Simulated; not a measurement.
## From VSi2 to TiSi2

System: VSi2 (6 atoms in the cell).
Method of run A: DFT PBEsol, scalar-relativistic, plane waves, PAW, no spin polarisation.
System of run B: TiSi2 (6 atoms in the cell).

On run A: The structure was made by swapping elements on the sites of another compound; it need not be a known phase. On run B: The structure derives from an entry of the Crystallography Open Database. Text and figures count atoms from 1; the logs count them from 0 in places.

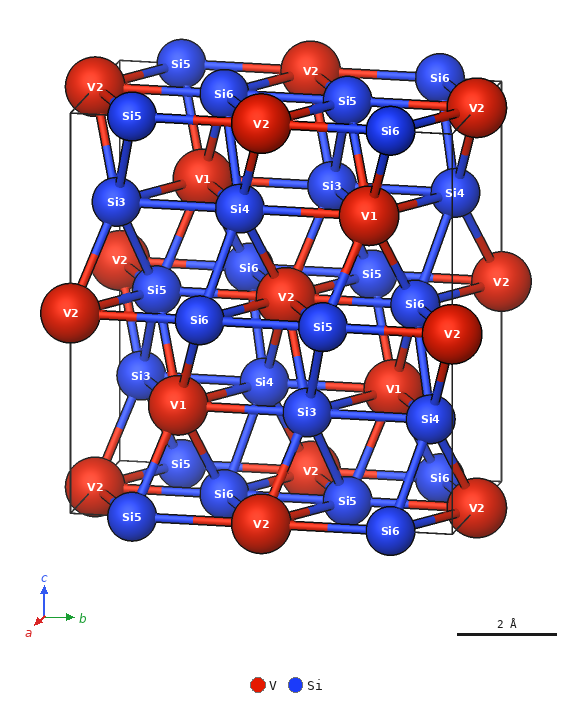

**Figure 1.** The input geometry (ball-and-stick view of the cell 4 times as large as that of the calculation, set on its symmetry axes, seen slightly off an axis; atoms are numbered from 1 in the order of the input).

## The input, run A
```yaml
crystal:
  lattice:
    - [0.0, 3.9638807025, 4.1788811229]
    - [2.2537327754, 0.0, 4.1788811229]
    - [2.2537327754, 3.9638807025, 0.0]
  atoms:
    - { symbol: V, position: [0.75, 0.75, 0.75] }
    - { symbol: V, position: [0.5, 0.5, 0.5] }
    - { symbol: Si, position: [0.0885539863, 0.4114460137, 0.0885539863] }
    - { symbol: Si, position: [0.4114460137, 0.0885539863, 0.4114460137] }
    - { symbol: Si, position: [0.1614460137, 0.8385539863, 0.1614460137] }
    - { symbol: Si, position: [0.8385539863, 0.1614460137, 0.8385539863] }
basis:
  ecutwfc: 420
kpoints:
  mp_grid: { grid: [10, 10, 10] }
hamiltonian:
  xc: pbesol
scf:
  occupations: { method: gaussian, width: 0.1 }
output:
  forces: true
  stress: true
  eigenvalues: true
relax:
  adjacent_minimum: "off"
  f_tol: 0.01
  max_steps: 60
  cell: { stress_tol: 0.1 }
```

Command:
```bash
dft run input.yaml --threads 2 --pin off --max-ram 5120MiB --backend cpu --events-out ev --progress --plain --runs-dir out
```

Hardware: 2 threads of AMD EPYC (Zen 3), 32 GiB of memory available, shared host.

## Output, shortened to warnings, some set-up lines, iterations and results (run A)
```
Basis set: ecut = 420 eV, 1467 PW (Γ), exchange–correlation on 80×64×64 points (8 copies of the dense FFT grid, shifted against one another)
Symmetry: 8 space group operations
k-points: 171 of 1000
Initial density: superposition of atomic densities (neutral atoms: chi_scale 0, normalization atom), corrected by the library's trained network
[...]
SCF iter   1: F=—  HF=-8259.964440 eV  |F-HF|=—  |Δ(HF+E_count)|=         —  Δρ=7.06e-3  dr2=3.80e-2  ethr=1.77e-3  ⟨swp⟩=6.0  Hψ=20884  notcnv=0
SCF iter   2: F=—  HF=-8259.960311 eV  |F-HF|=—  |Δ(HF+E_count)|=   4.13e-3  Δρ=3.47e-3  dr2=6.33e-3  ethr=9.04e-5  ⟨swp⟩=1.0  Hψ=5986  notcnv=0
SCF iter   3: F=—  HF=-8259.959500 eV  |F-HF|=—  |Δ(HF+E_count)|=   8.11e-4  Δρ=7.75e-4  dr2=4.67e-4  ethr=1.51e-5  ⟨swp⟩=2.5  Hψ=6581  notcnv=0
SCF iter   4: F=—  HF=-8259.959458 eV  |F-HF|=—  |Δ(HF+E_count)|=   4.22e-5  Δρ=1.55e-4  dr2=1.02e-5  ethr=1.11e-6  ⟨swp⟩=2.0  Hψ=5519  notcnv=0
SCF iter   5: F=—  HF=-8259.959459 eV  |F-HF|=—  |Δ(HF+E_count)|=   6.86e-7  Δρ=2.62e-5  dr2=2.87e-7  ethr=2.43e-8  ⟨swp⟩=2.5  Hψ=7925  notcnv=0
[... 6 lines ...]
SCF iter   4: F=-8259.959459 eV  HF=-8259.959459 eV  |F-HF|=4.18e-11  |Δ(HF+E_count)|=  8.37e-11  Δρ=2.76e-7  dr2=5.43e-11  ethr=1.48e-12  ⟨swp⟩=2.1  Hψ=5844  notcnv=0
SCF iter   5: F=-8259.959459 eV  HF=-8259.959459 eV  |F-HF|=0.00e0  |Δ(HF+E_count)|=  9.09e-12  Δρ=4.34e-8  dr2=1.67e-12  ethr=1.00e-12  ⟨swp⟩=1.0  Hψ=4617  notcnv=0
SCF iter   6: F=-8259.959459 eV  HF=-8259.959459 eV  |F-HF|=0.00e0  |Δ(HF+E_count)|=    0.00e0  Δρ=1.28e-8  dr2=1.56e-13  ethr=1.00e-12  ⟨swp⟩=1.7  Hψ=10457  notcnv=0
SCF 2 converged in 6 iterations: F = -8259.959459 eV  dr2 = 1.56e-13
relax step   2: F+E_penalty+E_count = -8259.95945882 eV  Δ(F+E_penalty+E_count) = -2.705e-8 eV  max|allowed force component| = 1.824e-3 eV/Å  Δτ_max = 0.0000 Å  P = +0.008 …
basis re-selected at this cell: Δ(F+E_penalty+E_count) = -2.705e-8 eV, ΔP = -0.000 GPa vs the last step (what re-selecting the basis moved, of the pressure what is left beyond the Pulay correction that the steps carried, after the strain that the cell walked since its last selection, with what the …
SCF converged after 6 iterations
Free energy (F): -8259.959459 eV
Harris-Foulkes:  -8259.959459 eV  (|F-HF|=0.00e0)
Internal energy: -8259.944035 eV  (E = F + TS)
E sigma→0 (E₀):  -8259.951747 eV
Entropy (-TS):   -0.015424 eV (-2.571 meV/atom)
Fermi energy:    14.518848 eV
--- Per-component energies (eV) ---
  E_band       = -221.289624
  E_kinetic    = 854.781789
  E_local      = -2529.711245  (includes V_loc(G=0)·N_el)
  E_nonlocal   = 13.476948
  E_hartree    = 1189.311234
  E_xc         = -488.204892
  E_vxc        = -530.886761  (∫ρ·V_xc dr)
  E_paw        = -4170.056580  (= ΣΔE_a)
  E_vpaw       = -407.573354  (= ΣTr[D̂ρ^β])
  E_aug_tail   = 0.000554  (compensation charges beyond the density's cutoff)
  E_ewald      = -3129.967445
  E_core_change = 0.425601  (= ΣΔE_core)
  E_smearing   = -0.015424  (= −TS)
  E_closure    = 0.000000  (closes the sum)
  Σ components = -8259.959459   (vs F -8259.959459, Δ=0.00e0)
--- Forces (eV/Å), atoms counted from 1 ---
  atom   1  V     -0.00000000     0.00000000     0.00000000
  atom   2  V      0.00000000    -0.00000000    -0.00000000
  atom   3  Si     0.00000000    -0.00182417    -0.00000000
  atom   4  Si     0.00000000     0.00182417    -0.00000000
  atom   5  Si     0.00000000     0.00182417     0.00000000
  atom   6  Si     0.00000000    -0.00182417     0.00000000
  max |Σ_I F_I| component: 2.08e-17 eV/Å
--- Stress (GPa, compression-positive) ---
       -0.010985       0.000000       0.000000
        0.000000       0.046780       0.000000
        0.000000       0.000000      -0.012625
  P = ⅓ Tr σ = 0.0077 GPa (0.077 kbar)
--- Relaxed structure (1 steps of the walk, 1 accepted, 1 SCFs on fresh bases) ---
  F+E_penalty+E_count = -8259.95945882 eV   max|allowed force component| = 1.824e-3 eV/Å   (the final SCF, on the basis selected at the relaxed cell)
  cell:  # Å, volume = 74.6643 Å³
    - [0.0, 3.9638807025, 4.1788811229]
    - [2.2537327754, 0.0, 4.1788811229]
    - [2.2537327754, 3.9638807025, 0.0]
  atoms:
[...]
```

The input of run B differs as follows (lines with − go, lines with + come):
```diff
-    - [0.0, 3.9638807025, 4.1788811229]
-    - [2.2537327754, 0.0, 4.1788811229]
-    - [2.2537327754, 3.9638807025, 0.0]
+    - [0.0, 4.118, 4.2615]
+    - [2.3865, 0.0, 4.2615]
+    - [2.3865, 4.118, 0.0]
-    - { symbol: V, position: [0.75, 0.75, 0.75] }
-    - { symbol: V, position: [0.5, 0.5, 0.5] }
-    - { symbol: Si, position: [0.0885539863, 0.4114460137, 0.0885539863] }
-    - { symbol: Si, position: [0.4114460137, 0.0885539863, 0.4114460137] }
-    - { symbol: Si, position: [0.1614460137, 0.8385539863, 0.1614460137] }
-    - { symbol: Si, position: [0.8385539863, 0.1614460137, 0.8385539863] }
+    - { symbol: Ti, position: [0.75, 0.75, 0.75] }
+    - { symbol: Ti, position: [0.5, 0.5, 0.5] }
+    - { symbol: Si, position: [0.083, 0.417, 0.083] }
+    - { symbol: Si, position: [0.417, 0.083, 0.417] }
+    - { symbol: Si, position: [0.167, 0.833, 0.167] }
+    - { symbol: Si, position: [0.833, 0.167, 0.833] }
-  f_tol: 0.01
-  max_steps: 60
-  cell: { stress_tol: 0.1 }
+  f_tol: 0.005
+  max_steps: 80
+  cell: { stress_tol: 0.05 }
```

How does run B compare with run A?

The total energies belong to different systems, so their difference says nothing on which is more stable or more accurate. The volume per atom goes from 12.44 to 13.79 Å³. The SCF takes 43 iterations over all geometry steps against 12. On the same kind of shared host run B took about 3.4 times as long.

## Output, shortened to warnings, some set-up lines, iterations and results (run B)
```
Basis set: ecut = 420 eV, 1617 PW (Γ), exchange–correlation on 80×72×64 points (8 copies of the dense FFT grid, shifted against one another)
Symmetry: 8 space group operations
k-points: 171 of 1000
Initial density: superposition of atomic densities (neutral atoms: chi_scale 0, normalization atom), corrected by the library's trained network
[...]
SCF iter   1: F=—  HF=-7437.785707 eV  |F-HF|=—  |Δ(HF+E_count)|=         —  Δρ=4.07e-3  dr2=1.98e-2  ethr=1.77e-3  ⟨swp⟩=6.1  Hψ=22106  notcnv=0
SCF iter   2: F=—  HF=-7437.782374 eV  |F-HF|=—  |Δ(HF+E_count)|=   3.33e-3  Δρ=2.41e-3  dr2=6.79e-3  ethr=4.96e-5  ⟨swp⟩=1.0  Hψ=5814  notcnv=0
SCF iter   3: F=—  HF=-7437.780742 eV  |F-HF|=—  |Δ(HF+E_count)|=   1.63e-3  Δρ=2.36e-4  dr2=5.72e-5  ethr=1.70e-5  ⟨swp⟩=2.0  Hψ=6023  notcnv=0
SCF iter   4: F=—  HF=-7437.780733 eV  |F-HF|=—  |Δ(HF+E_count)|=   9.25e-6  Δρ=9.20e-5  dr2=7.82e-6  ethr=1.43e-7  ⟨swp⟩=2.0  Hψ=6325  notcnv=0
SCF iter   5: F=—  HF=-7437.780731 eV  |F-HF|=—  |Δ(HF+E_count)|=   1.40e-6  Δρ=2.25e-5  dr2=2.70e-7  ethr=1.96e-8  ⟨swp⟩=2.9  Hψ=7540  notcnv=0
[... 47 lines ...]
SCF iter   5: F=-7437.796122 eV  HF=-7437.796122 eV  |F-HF|=0.00e0  |Δ(HF+E_count)|=  9.09e-13  Δρ=1.09e-8  dr2=5.13e-14  ethr=1.00e-12  ⟨swp⟩=1.0  Hψ=4446  notcnv=0
SCF iter   6: F=-7437.796122 eV  HF=-7437.796122 eV  |F-HF|=0.00e0  |Δ(HF+E_count)|=  1.82e-12  Δρ=3.52e-9  dr2=8.84e-15  ethr=1.00e-12  ⟨swp⟩=1.0  Hψ=4446  notcnv=0
SCF iter   7: F=-7437.796122 eV  HF=-7437.796122 eV  |F-HF|=1.82e-12  |Δ(HF+E_count)|=  1.82e-12  Δρ=8.71e-10  dr2=3.66e-16  ethr=1.00e-12  ⟨swp⟩=1.0  Hψ=9649  notcnv=0
SCF 7 converged in 7 iterations: F = -7437.796122 eV  dr2 = 3.66e-16
relax step   7: F+E_penalty+E_count = -7437.79612205 eV  Δ(F+E_penalty+E_count) = +1.810e-4 eV  max|allowed force component| = 2.685e-5 eV/Å  Δτ_max = 0.0000 Å  P = -0.003 …
basis re-selected at this cell: Δ(F+E_penalty+E_count) = +1.810e-4 eV, ΔP = -0.004 GPa vs the last step (what re-selecting the basis moved, of the pressure what is left beyond the Pulay correction that the steps carried, after the strain that the cell walked since its last selection, with what the …
SCF converged after 7 iterations
Free energy (F): -7437.796122 eV
Harris-Foulkes:  -7437.796122 eV  (|F-HF|=1.82e-12)
Internal energy: -7437.785380 eV  (E = F + TS)
E sigma→0 (E₀):  -7437.790751 eV
Entropy (-TS):   -0.010742 eV (-1.790 meV/atom)
Fermi energy:    12.743276 eV
--- Per-component energies (eV) ---
  E_band       = -206.283365
  E_kinetic    = 721.500019
  E_local      = -2013.328775  (includes V_loc(G=0)·N_el)
  E_nonlocal   = 120.111368
  E_hartree    = 879.718397
  E_xc         = -421.400651
  E_vxc        = -442.554597  (∫ρ·V_xc dr)
  E_paw        = -4040.783182  (= ΣΔE_a)
  E_vpaw       = -351.448390  (= ΣTr[D̂ρ^β])
  E_aug_tail   = 0.000217  (compensation charges beyond the density's cutoff)
  E_ewald      = -2684.007784
  E_core_change = 0.405011  (= ΣΔE_core)
  E_smearing   = -0.010742  (= −TS)
  E_closure    = -0.000000  (closes the sum)
  Σ components = -7437.796122   (vs F -7437.796122, Δ=0.00e0)
--- Forces (eV/Å), atoms counted from 1 ---
  atom   1  Ti    -0.00000000     0.00000000    -0.00000000
  atom   2  Ti     0.00000000     0.00000000     0.00000000
  atom   3  Si     0.00000000    -0.00002685    -0.00000000
  atom   4  Si    -0.00000000     0.00002685    -0.00000000
  atom   5  Si    -0.00000000     0.00002685     0.00000000
  atom   6  Si     0.00000000    -0.00002685     0.00000000
  max |Σ_I F_I| component: 0.00e0 eV/Å
--- Stress (GPa, compression-positive) ---
       -0.000655       0.000000      -0.000000
        0.000000      -0.002479       0.000000
       -0.000000       0.000000      -0.005974
  P = ⅓ Tr σ = -0.0030 GPa (-0.030 kbar)
--- Relaxed structure (6 steps of the walk, 6 accepted, 1 SCFs on fresh bases) ---
  F+E_penalty+E_count = -7437.79612205 eV   max|allowed force component| = 2.685e-5 eV/Å   (the final SCF, on the basis selected at the relaxed cell)
  cell:  # Å, volume = 82.7547 Å³
    - [0.0, 4.091061293713168, 4.24804706313054]
    - [2.3808780421679243, 0.0, 4.24804706313054]
    - [2.3808780421679243, 4.091061293713168, 0.0]
  atoms:
[...]
```

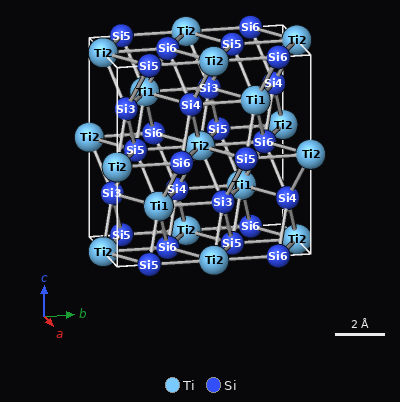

**Figure 2.** The input structure of run B (ball-and-stick view of the cell 4 times as large as that of the calculation, set on its symmetry axes, seen slightly off an axis; atoms are numbered from 1 in the order of the input).

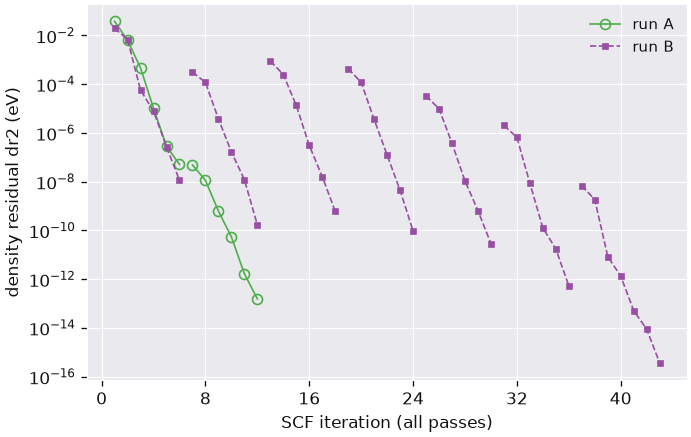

**Figure 3.** Convergence of the two runs: density residual dr2 against the SCF iteration. A break in a curve parts two SCF passes. Run A takes 12 iterations in all, and run B takes 43.

## The two runs side by side

| quantity | run A | run B |
| --- | --- | --- |
| outcome | converged | converged |
| free energy per atom (eV) | −1376.6599 | −1239.6327 |
| energy per atom, smearing taken to zero (eV) | −1376.6586 | −1239.6318 |
| gap on the mesh (eV) | 0.00 | 0.00 |
| pressure (GPa) | 0.01 | 0.00 |
| volume per atom (Å³) | 12.44 | 13.79 |
| largest force (eV/Å) | 0.002 | 0.000 |
| SCF iterations | 12 | 43 |
| irreducible k-points | 171 | 171 |
| wall time (shared host) | 17 s | 57 s |

For run A: The run has no spin polarisation, so a magnetic state may lie lower.
